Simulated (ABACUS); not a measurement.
# Energy of TaRu along an even scaling of the cell

System: TaRu (P4/mmm, 2 atoms in the cell).
Method: Kohn-Sham DFT of a periodic cell, PBE, PseudoDojo NC SR 0.4.1 PBE standard, no spin polarisation (ABACUS 3.10.1).

The 7 runs differ only in the geometry, by an even scaling of the cell at fixed fractional positions. The structure derives from an entry of the Crystallography Open Database.

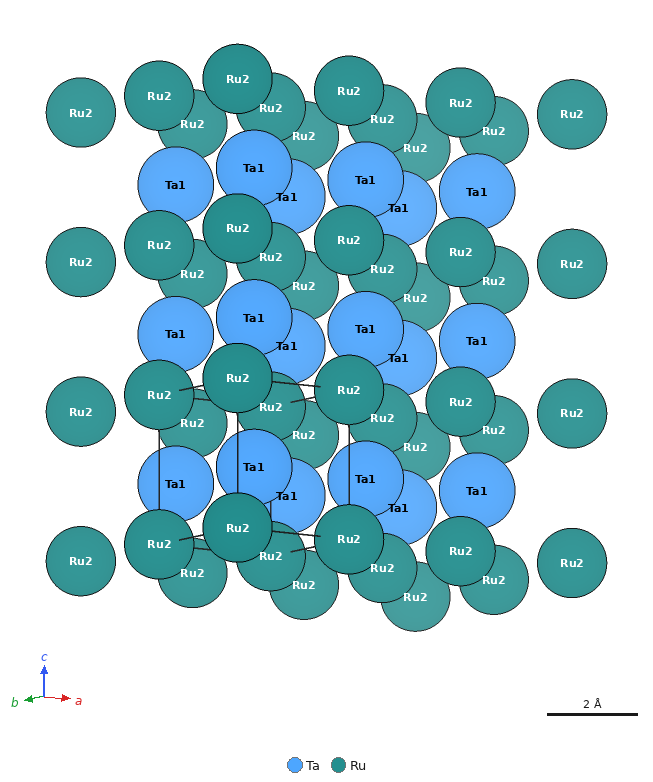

Figure 1. The structure of run 4 (spheres-only view of the cell of the calculation, repeated 3 × 2 × 3, seen at an oblique angle; atoms are numbered from 1 in the order of the input).

## Input file of run 4
```
INPUT_PARAMETERS
suffix              TaRu
calculation         scf
basis_type          pw
pseudo_dir          ./
symmetry            1
dft_functional      pbe
ecutwfc             84
pseudo_rcut         10
nspin               1
nbands              19
ks_solver           dav
smearing_method     fd
smearing_sigma      0.00367493
scf_thr             1e-08
scf_nmax            100
mixing_type         broyden
mixing_beta         0.7
cal_force           1
cal_stress          1
kpar                4
```

## File STRU of run 4
```
ATOMIC_SPECIES
Ta 180.9479 Ta.upf
Ru 101.0700 Ru.upf

LATTICE_CONSTANT
1.8897261246

LATTICE_VECTORS
3.0530000000 0.0000000000 0.0000000000
0.0000000000 3.0530000000 0.0000000000
0.0000000000 0.0000000000 3.3890000000

ATOMIC_POSITIONS
Direct

Ta
0.0
1
0.5000000000 0.5000000000 0.5000000000 1 1 1

Ru
0.0
1
0.0000000000 0.0000000000 0.0000000000 1 1 1
```

## File KPT of run 4
```
K_POINTS
0
Gamma
9 9 8 0 0 0
```

Command:
```bash
OMP_NUM_THREADS=1 mpirun -np 4 abacus > log
```

Run 6 differs from it as follows:
```diff
-3.0530000000 0.0000000000 0.0000000000
-0.0000000000 3.0530000000 0.0000000000
-0.0000000000 0.0000000000 3.3890000000
+3.0931756599 0.0000000000 0.0000000000
+0.0000000000 3.0931756599 0.0000000000
+0.0000000000 0.0000000000 3.4335972195
```

## Results, with one run withheld

```tsv
run	volume per atom (Å³)	free energy per atom, from the lowest run given (meV)	pressure (GPa)
1	14.846	75.17	22.31
2	15.162	38.12	15.35
3	15.478	14.08	9.09
4	15.794	1.76	3.44
5	16.110	0.00	−1.63
6	16.426	?	?
7	16.742	24.07	−10.33
```

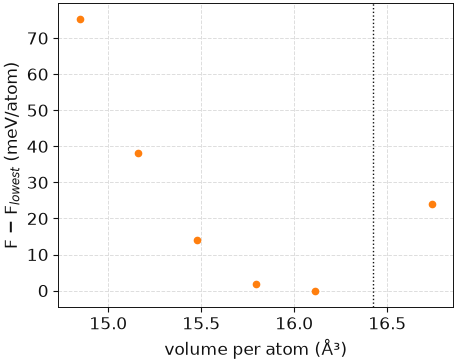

Figure 2. Free energy per atom of the runs given; the dotted line marks run 6.

Estimate the energy of run 6 from the others.

A cubic polynomial in V^(−2/3) (the Birch–Murnaghan form), fitted to the 6 runs given, misses them by under 0.01 meV per atom. With x = V^(−2/3) − 0.15971 Å⁻², it reads F = 5.3616 + 5199.8 x + 1.1513e+06 x² + 9.5858e+05 x³ (meV per atom). At run 6 it gives 7.75 meV per atom, and the run itself gives 7.75. The slope of the fit gives a pressure −dF/dV of −6.18 GPa there, and the run prints −6.21 GPa. The fit has its minimum at 16.007 Å³ per atom, where V d²F/dV² gives 252 GPa. Cell shape and fractional positions are held, so this is the stiffness under even scaling; the relaxed bulk modulus wasn't computed.

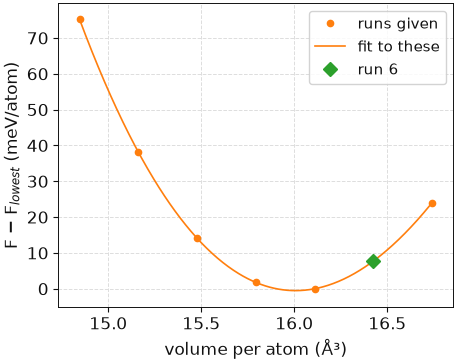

Figure 3. The fit and the withheld run.

## Some lines of the output (run 6)
```
[...]
 E_Fermi        1.5612680374         21.2421414135
 E_Fermi        1.4678344727         19.9709125494
 E_Fermi        1.5135650213         20.5931085835
 E_Fermi        1.5070316544         20.5042175659
 E_Fermi        1.5062008614         20.4929140474
 E_Fermi        1.5063268332         20.4946279817
 E_Fermi        1.5063852107         20.4954222481
 E_Fermi        1.5063778613         20.4953222542
 E_KS(sigma->0) -332.4140826906      -4522.7256200348
 E_Fermi        1.5063791029         20.4953391482
 final etot is -4522.7362574 eV
 EFERMI = 20.495339148 eV
 TOTAL-PRESSURE: -62.098732 KBAR
 !FINAL_ETOT_IS -4522.7362573619748218 eV
```

Notes: Spin–orbit coupling is left out, which matters for Ta.

Timing: 7 timed runs behind this (PBE equation of state; inputs of 2 atoms) took 9.3 to 11 s of wall time each (median 9.9 s), on 4 MPI ranks of Intel Xeon 6975P-C (Granite Rapids). The hosts were shared, so the times are rough.
